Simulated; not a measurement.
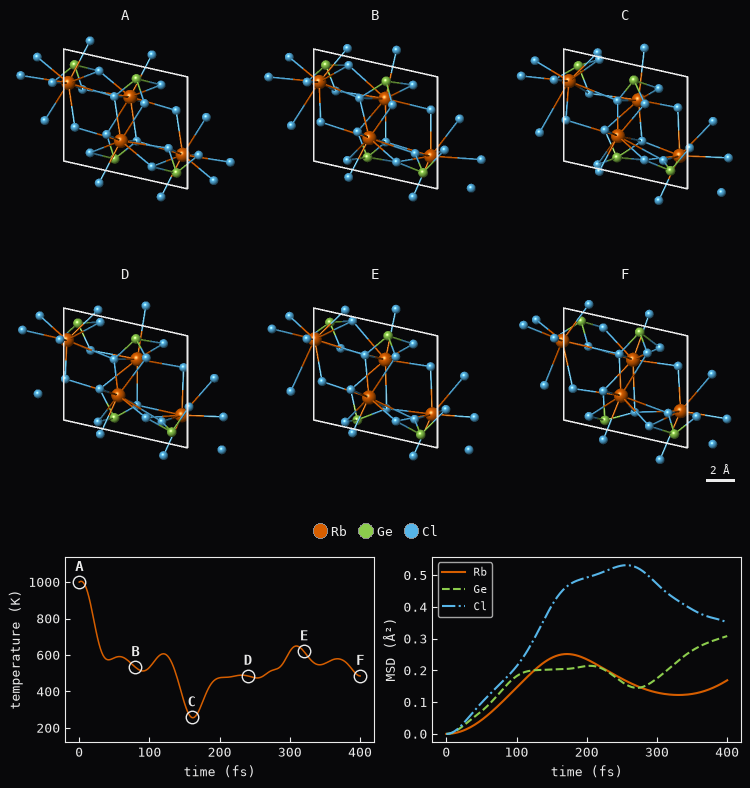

First-principles dynamics of a 20-atom cell of RbGeCl3 (set up in P2_1/m), 400 fs long. Frames (A at 0 fs, B at 80 fs, C at 160 fs, D at 240 fs, E at 320 fs, F at 400 fs) and the history of the run. The picture is a ball-and-stick view of the simulation cell, seen along the a axis. Bonds to atoms that aren't drawn are left out.

All numbers below come from DFT LDA, scalar-relativistic, plane waves, PAW. Settings: plane-wave cutoff 420 eV; k-point mesh 1 × 1 × 1; Fermi-Dirac smearing 0.05 eV; constant energy (NVE); velocities drawn for 1000 K; time step 2 fs.

Describe the run.

Answer. Over the second half the temperature averages 537 K (spread ±52 K). The potential energy still changes at the end, so equilibrium isn't shown. The potential energy in the second half lies on average 57.5 meV per atom above the first frame. In the second half of the run the atoms are, in the root-mean-square, this far from where they began (common drift taken out): Cl 0.68 Å, Ge 0.46 Å, Rb 0.39 Å. Against the typical shortest distance between atoms in the first frame, about 2.4 Å these are large excursions, but over 400 fs one can't yet tell strong vibration from the start of diffusion. The total energy stays between 0 and 0.72 meV per atom of its start. A straight-line fit has a slope that amounts to +0.65 meV per atom over 400 fs (1.0 % of the mean kinetic energy), and the ripple about it is 0.2 % of the kinetic energy's fluctuation. With a drift under 2 % and a ripple under 7 %, the integration is accurate. The self-consistency threshold is loose, so the forces are noisy.

The run took 5.5 min on 1 thread of Arm Neoverse V1 (shared host), peak memory 0.58 GiB.
